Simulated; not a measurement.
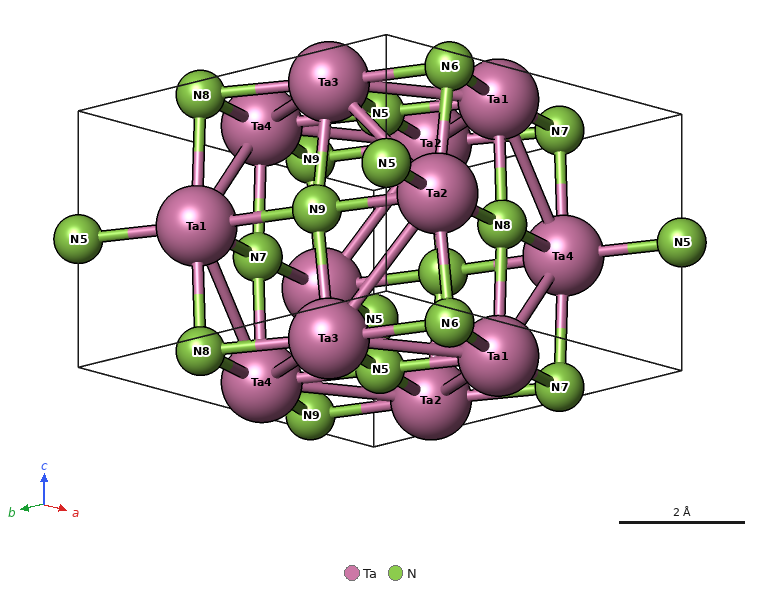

Fig. 1: The input geometry (ball-and-stick view of the cell 2 times as large as that of the calculation, set on its symmetry axes, seen at an oblique angle; atoms are numbered from 1 in the order of the input). An atom can appear more than once, as a periodic image.

## Single-point calculation of Ta$_{4}$N$_{5}$

- system: Ta$_{4}$N$_{5}$ (9 atoms in the cell)
- method: DFT r2SCAN, scalar-relativistic, plane waves, PAW, no spin polarisation

The structure derives from a Materials Project entry. Figures and captions count atoms from 1; the log counts them from 0 in places.

What the program printed:
```
Engine: dft, x86_64-unknown-linux-gnu
Pseudopotentials: kind: paw
Pseudopotential: Ta, paw, valence charge 13, recommended cutoff 500 eV (meta_gga), Ta.paw
Pseudopotential: N, paw, valence charge 5, recommended cutoff 500 eV (meta_gga), N.paw
Functional definition: r2SCAN
  parameter k0 = 0.174
  parameter k1 = 0.065
  parameter a1 = 4.9479
  exchange = r2scan_x(k0 = k0, k1 = k1, a1 = a1)
  correlation = r2scan_c
Crystal: 9 atoms, lattice volume = 100.957 Å³
Basis set: ecut = 500 eV, 2567 PW (Γ), exchange–correlation on 160×160×160 points (64 copies of the dense FFT grid, shifted against one another)
Bands: 48, of which v1, the nominal top of the filled ones, is band 39 counted from 1 (38 counted from 0)
Symmetry: 8 space group operations
Space group: I4/m (ITA 87), of the structure as read, at distance tolerance 4.7e-5 Å
k-points: 36 of 216
Non-local potential: Ta, projectors of the file, l = 0: 3, l = 1: 2, l = 2: 2, l = 3: 1
Non-local potential: N, projectors of the file, l = 0: 2, l = 1: 2, l = 2: 1
PAW form: soft (Blöchl's): semilocal exchange-correlation on the pseudo side does not see the compensation charge
PAW frozen core: Ta, regenerated for the run's functional (the file was generated under x = pbe(κ = 0.804, μ = 0.2195149727645171), c = pbe(β = 0.06672455060314922))
PAW frozen core: N, regenerated for the run's functional (the file was generated under x = pbe(κ = 0.804, μ = 0.2195149727645171), c = pbe(β = 0.06672455060314922))
PAW one-centre angular grid: Ta, 590 points (default); XC on 160 Gauss nodes
PAW one-centre angular grid: N, 302 points (default); XC on 160 Gauss nodes
Initial density: superposition of atomic densities (neutral atoms: chi_scale 0, normalization atom), corrected by the library's trained network
Initial wavefunctions: pseudopotential atomic-orbital guess
Functional: x = r2scan, c = r2scan; τ floored in thin density (d = 2e-4 eV/Å³)
SCF iter   1: F=—  HF=-41712.471236 eV  |F-HF|=—  |Δ(HF+E_count)|=         —  Δρ=1.15e-2  dr2=8.95e-2  dr2_τ=6.33e-1  ethr=1.77e-3  ⟨swp⟩=6.8  Hψ=7140  notcnv=0  defer=1
preconditioner: auto → LDOS  [metal: Δε(μ)=0.044 eV  Ē_g=10.277 eV  σ=0.100 eV  W_gap=0.24  n_scr=36 (ndim 8)  ℏωp=24.8 eV  f_vac=0.018  D(μ)=1.81/eV (n_scr^D=12)  β→1.0]
SCF iter   2: F=—  HF=-41712.722015 eV  |F-HF|=—  |Δ(HF+E_count)|=   2.51e-1  Δρ=4.46e-3  dr2=2.29e-2  dr2_τ=3.26e-3  ethr=1.16e-4  ⟨swp⟩=2.0  Hψ=3502  notcnv=0  defer=95
SCF iter   3: F=—  HF=-41712.725389 eV  |F-HF|=—  |Δ(HF+E_count)|=   3.37e-3  Δρ=4.84e-3  dr2=3.18e-2  dr2_τ=3.02e-3  ethr=2.97e-5  ⟨swp⟩=2.8  Hψ=2853  notcnv=0  defer=95
SCF iter   4: F=—  HF=-41712.718837 eV  |F-HF|=—  |Δ(HF+E_count)|=   6.55e-3  Δρ=5.72e-4  dr2=3.68e-4  dr2_τ=5.40e-5  ethr=2.97e-5  ⟨swp⟩=2.0  Hψ=2498  notcnv=0  defer=93
SCF iter   5: F=—  HF=-41712.718866 eV  |F-HF|=—  |Δ(HF+E_count)|=   2.89e-5  Δρ=1.78e-4  dr2=2.85e-5  dr2_τ=6.71e-6  ethr=4.78e-7  ⟨swp⟩=2.0  Hψ=2501  notcnv=0  defer=93
SCF iter   6: F=—  HF=-41712.718875 eV  |F-HF|=—  |Δ(HF+E_count)|=   9.60e-6  Δρ=4.80e-5  dr2=1.12e-6  dr2_τ=1.47e-7  ethr=3.70e-8  ⟨swp⟩=2.0  Hψ=2502  notcnv=0  defer=93
SCF iter   7: F=—  HF=-41712.718880 eV  |F-HF|=—  |Δ(HF+E_count)|=   4.25e-6  Δρ=1.45e-5  dr2=1.53e-7  dr2_τ=6.75e-9  ethr=1.46e-9  ⟨swp⟩=2.0  Hψ=2889  notcnv=0  defer=93
SCF iter   8: F=-41712.718880 eV  HF=-41712.718880 eV  |F-HF|=2.10e-9  |Δ(HF+E_count)|=   4.59e-7  Δρ=3.67e-6  dr2=1.48e-8  dr2_τ=1.30e-9  ethr=1.30e-10  ⟨swp⟩=12.1  Hψ=8318  notcnv=0
SCF 1 converged in 8 iterations: F = -41712.718880 eV  dr2 = 1.48e-8
  greatest PAW one-centre occupation: 0.998 electrons in one spin orbital (limit 2), on the Ta atom at site 2 (counted from 0), in its partial waves of l = 0
SCF converged after 8 iterations
Free energy (F): -41712.718880 eV
Harris-Foulkes:  -41712.718880 eV  (|F-HF|=2.10e-9)
Internal energy: -41712.709850 eV  (E = F + TS)
E sigma→0 (E₀):  -41712.714365 eV
Entropy (-TS):   -0.009030 eV (-1.003 meV/atom)
Fermi energy:    18.093887 eV
--- Per-component energies (eV) ---
  E_band       = -424.597891
  E_kinetic    = 2131.777492
  E_local      = -3258.873856  (includes V_loc(G=0)·N_el)
  E_nonlocal   = 283.067090
  E_hartree    = 1124.009515
  E_xc         = -1120.758923
  E_vxc        = -1315.962729  (∫ρ·V_xc dr)
  E_paw        = -34336.966630  (= ΣΔE_a)
  E_vpaw       = -581.039090  (= ΣTr[D̂ρ^β])
  E_aug_tail   = 0.000417  (compensation charges beyond the density's cutoff)
  E_vtau       = 68.413701  (kinetic-family band-sum trace: ∫τ·v_τ [+ j·A + Jᵃ·Aᵃ] dr)
  E_ewald      = -6531.792010
  E_core_change = -3.172944  (= ΣΔE_core)
  E_smearing   = -0.009030  (= −TS)
  E_closure    = 0.000000  (closes the sum)
  Σ components = -41712.718880   (vs F -41712.718880, Δ=0.00e0)
--- Forces (eV/Å), atoms counted from 1 ---
  atom   1  Ta    -0.04244225     0.05951477    -0.00000000
  atom   2  Ta     0.05951477     0.04244225     0.00000000
  atom   3  Ta    -0.05951477    -0.04244225     0.00000000
  atom   4  Ta     0.04244225    -0.05951477     0.00000000
  atom   5  N     -0.00000000    -0.00000000     0.00000000
  atom   6  N      0.05269564    -0.00246570     0.00000000
  atom   7  N     -0.00246570    -0.05269564     0.00000000
  atom   8  N      0.00246570     0.05269564     0.00000000
  atom   9  N     -0.05269564     0.00246570     0.00000000
  max |Σ_I F_I| component: 1.39e-17 eV/Å
--- Stress (GPa, compression-positive) ---
       -1.909123       0.000001       0.000000
       -0.000001      -1.909123       0.000000
        0.000000       0.000000      -0.409595
  P = ⅓ Tr σ = -1.4093 GPa (-14.093 kbar)
--- Band table (eV; the first three rows and the last of 36) ---
  k-point 0: bands = ["-53.1222", "-53.0495", "-53.0432", "-53.0432", "-19.3504", "-19.3319", "-19.2001", "-19.2001", "-19.1823", "-19.1823", "-18.9885", "-18.8703", "-18.8260", "-18.7857", "-18.6638", "-18.6638", "-0.7406", "1.0436", "1.0436", "1.4544", "1.6602", "10.4976", "10.4976", "10.9921", "11.1851", "11.4725", "12.0503", "12.0503", "12.2481", "12.3546", "12.8521", "12.8521", "13.4122", "15.1748", "15.2951", "15.2951", "16.7097", "16.7097", "17.0704", "18.7248", "19.2748", "19.3079", "19.3079", "19.6140", "19.6140", "19.9397", "20.6764", "21.8692"]
  k-point 1: bands = ["-53.1181", "-53.0586", "-53.0430", "-53.0385", "-19.3672", "-19.3021", "-19.2342", "-19.2014", "-19.1837", "-19.1582", "-18.9613", "-18.8497", "-18.8293", "-18.7919", "-18.7044", "-18.6636", "-0.5806", "0.8976", "1.0401", "1.3786", "1.7007", "10.2810", "10.3502", "11.2489", "11.3100", "11.4464", "12.0226", "12.3616", "12.3745", "12.6255", "12.8153", "13.0154", "13.1944", "14.5352", "14.9395", "15.1206", "16.4291", "16.6453", "17.3888", "18.4119", "19.1916", "19.3550", "19.4020", "19.6546", "20.2534", "20.3645", "21.1044", "22.0022"]
  k-point 2: bands = ["-53.1070", "-53.0739", "-53.0424", "-53.0350", "-19.3839", "-19.3018", "-19.2311", "-19.2093", "-19.1864", "-19.0942", "-18.9084", "-18.8424", "-18.8307", "-18.8113", "-18.7885", "-18.6625", "-0.1663", "0.6765", "1.0059", "1.1710", "1.6830", "10.2006", "10.3213", "11.3219", "11.3968", "11.9411", "12.0958", "12.3080", "12.3864", "12.7298", "12.7811", "13.0274", "13.4433", "13.8944", "14.5203", "14.9064", "15.6399", "16.4983", "17.5414", "18.5807", "19.0727", "19.3690", "19.7056", "19.9167", "20.8330", "20.8921", "21.5607", "21.7113"]
  k-point 35: bands = ["-53.0816", "-53.0816", "-53.0536", "-53.0416", "-19.3687", "-19.3614", "-19.2172", "-19.1382", "-19.1382", "-19.0234", "-18.9300", "-18.9300", "-18.8751", "-18.8751", "-18.7666", "-18.6302", "0.5813", "0.7353", "0.7353", "0.8989", "1.4082", "10.3345", "10.3345", "10.7486", "10.7896", "11.7961", "12.9244", "12.9244", "12.9883", "13.0728", "13.1040", "13.1040", "13.1607", "14.0892", "14.2969", "14.2969", "14.7615", "16.0770", "16.3612", "17.6977", "17.6977", "20.6914", "20.8894", "20.8894", "21.4588", "21.5250", "21.5250", "21.6911"]
```

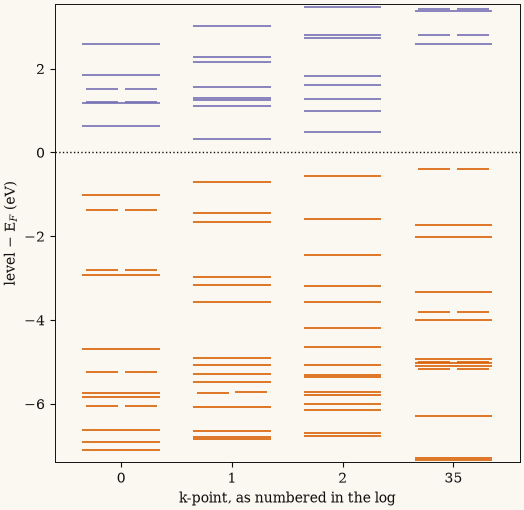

Fig. 2: Kohn–Sham levels near the Fermi level (dotted) at the few k-points that the log prints; levels within 0.02 eV of each other stand side by side. The system is metallic on the full mesh.

This output came from the following input.

The input:
```yaml
crystal:
  lattice:
    - [-3.4362702628, 3.4362702628, 2.1374763015]
    - [3.4362702628, -3.4362702628, 2.1374763015]
    - [3.4362702628, 3.4362702628, -2.1374763015]
  atoms:
    - { symbol: Ta, position: [0.78282472, 0.60542174, 0.38824646] }
    - { symbol: Ta, position: [0.39457826, 0.78282472, 0.17740297] }
    - { symbol: Ta, position: [0.60542175, 0.21717528, 0.82259703] }
    - { symbol: Ta, position: [0.21717528, 0.39457825, 0.61175354] }
    - { symbol: "N", position: [0.5, 0.5, 0.0] }
    - { symbol: "N", position: [0.90846657, 0.30903948, 0.21750605] }
    - { symbol: "N", position: [0.69096052, 0.90846657, 0.59942709] }
    - { symbol: "N", position: [0.30903948, 0.09153343, 0.40057291] }
    - { symbol: "N", position: [0.09153343, 0.69096052, 0.78249395] }
basis:
  ecutwfc: 500
kpoints:
  mp_grid: { grid: [6, 6, 6] }
hamiltonian:
  xc: r2scan
scf:
  occupations: { method: gaussian, width: 0.1 }
output:
  forces: true
  stress: true
  eigenvalues: true
```

Command:
```bash
dft run input.yaml --threads 2 --pin off --max-ram 5120MiB --backend cpu --events-out ev --progress --plain --runs-dir out
```

Results in brief:

```tsv
quantity	value
outcome	converged
space group (tolerance 0.01 Å)	I4/m (87)
electrons treated	77
free energy	−41712.7189 eV
Fermi energy	18.094 eV
gap on the k-point mesh	none (metallic)
pressure	−1.41 GPa
largest force (length of the vector)	0.073 eV/Å
hardware	2 threads of Oxide Virtual Turin-like (Zen 5), 32 GiB of memory available, shared host
wall time	19 s (CPU time 30 s)
peak memory	0.79 GiB
```

Notes:

Spin–orbit coupling is left out, which matters for Ta. The cell holds an odd number of electrons but the run has no spin polarisation.
